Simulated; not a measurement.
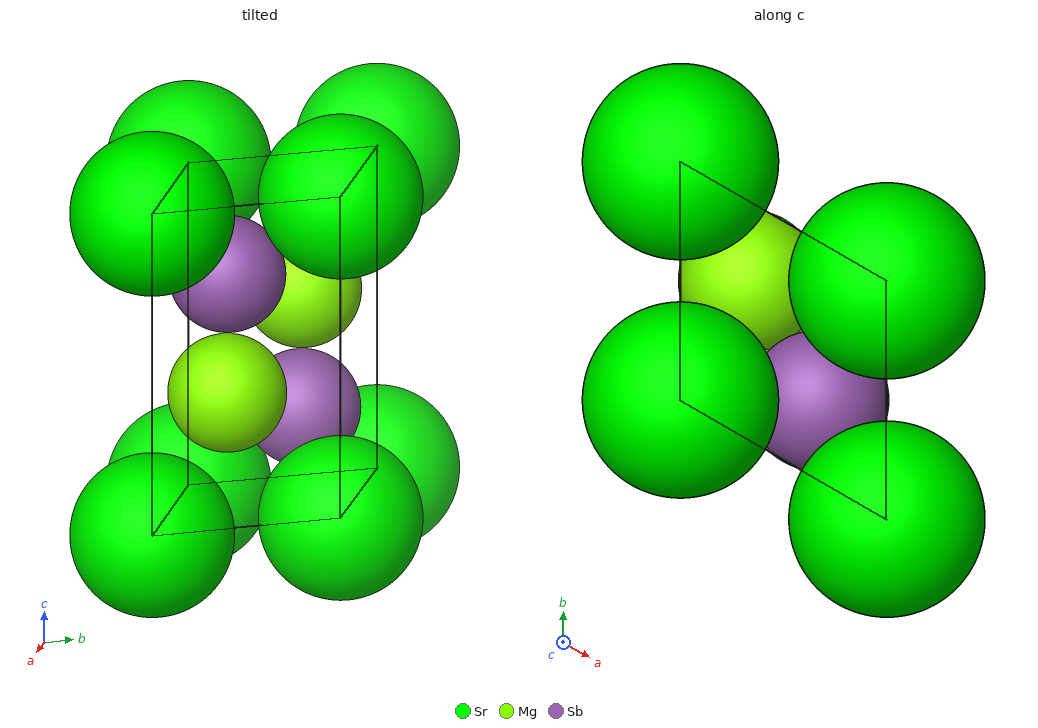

Structure drawing (space-filling), viewed slightly off an axis and along the c axis. The edges of the conventional unit cell are marked.

SrMg$_{2}$Sb$_{2}$, CaAl₂Si₂ type, space group P-3m1 (No. 164), a = 4.704 Å, b = 4.704 Å, c = 7.828 Å, α = 90.00°, β = 90.00°, γ = 120.00°. The cell started as a structure as deposited in the Crystallography Open Database. The cell was then strained or its atoms displaced on purpose. A calculation with the program used it as input.

This one geometry was computed with an electronic-structure code (DFT, plane waves, PAW) at three levels of theory: r2SCAN, PBE and HSE06. It was relaxed with r2SCAN and then strained.

Question: How does the band gap change with the level of theory?

Answer: PBE: a gap of 0.98 eV, indirect; r2SCAN: a gap of 1.35 eV, indirect; HSE06: a gap of 1.50 eV, indirect.

Question: Collect the results in a table.

Answer:
| level | cutoff (eV) | k-mesh of the run's cell | gap (eV) | pressure (GPa) |
| --- | --- | --- | --- | --- |
| r2SCAN | 500 | 6×6×4 | 1.35 | 0.6 |
| PBE | 420 | 6×6×4 | 0.98 | 1.1 |
| HSE06 | 420 | 6×6×2 | 1.50 | 0.4 |

Gaps are taken on the k-mesh or band path of each run.

Wall times with 5 atoms in the input: PBE single point, 2.6 s; r2SCAN single point, 5.9 s; HSE06 single point, 90 s. They ran on 4 threads of Arm Neoverse V2. The times give a sense of scale, and aren't a controlled comparison. The hosts were shared, and the program was a development build.
